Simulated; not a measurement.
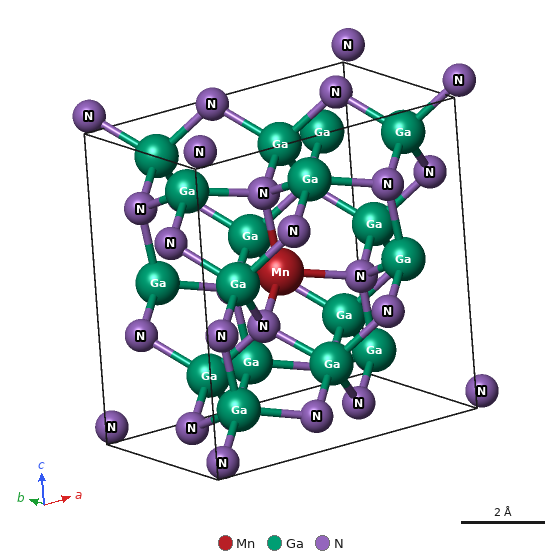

An orthographic ball-and-stick view of the structure, slightly off an axis. The frame is the supercell; atoms at its boundary are shown with their periodic copies. The host is GaN, in a cell of 36 sites, and the cell carries a charge of -1.

Q: Where does the cell differ from the host, and how?

A: Manganese on a gallium site (a substitutional impurity). It is bonded to four N in a tetrahedral arrangement at about 2.0 Å.

Electronic-structure method: DFT PBEsol, scalar-relativistic, plane waves, PAW. Parameters: a kinetic-energy cutoff of 420 eV, k-grid 2×2×2, Gaussian smearing of 0.01 eV, collinear spins.

Q: Does the calculation give a net moment?

A: Yes, a net moment of 5.0 μB per cell in this solution.

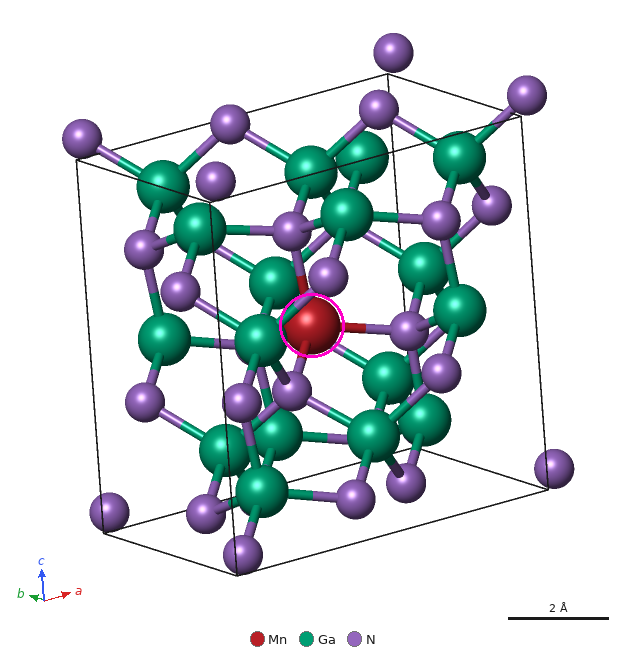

The same cell with a ring at the defect's site.

The atoms were relaxed in the host's cell with DFT PBEsol, scalar-relativistic, plane waves, PAW.

Run time: the PBEsol relaxation behind this (36 atoms in its input) took 5.8 min on 4 threads of AMD EPYC (Zen 3), with a peak memory of 2 GiB. Command: `dft run input.yaml --threads 4 --pin off --max-ram 8192MiB --backend cpu --events-out ev --progress --plain --runs-dir out`. The machine was shared, and the program was a development build.
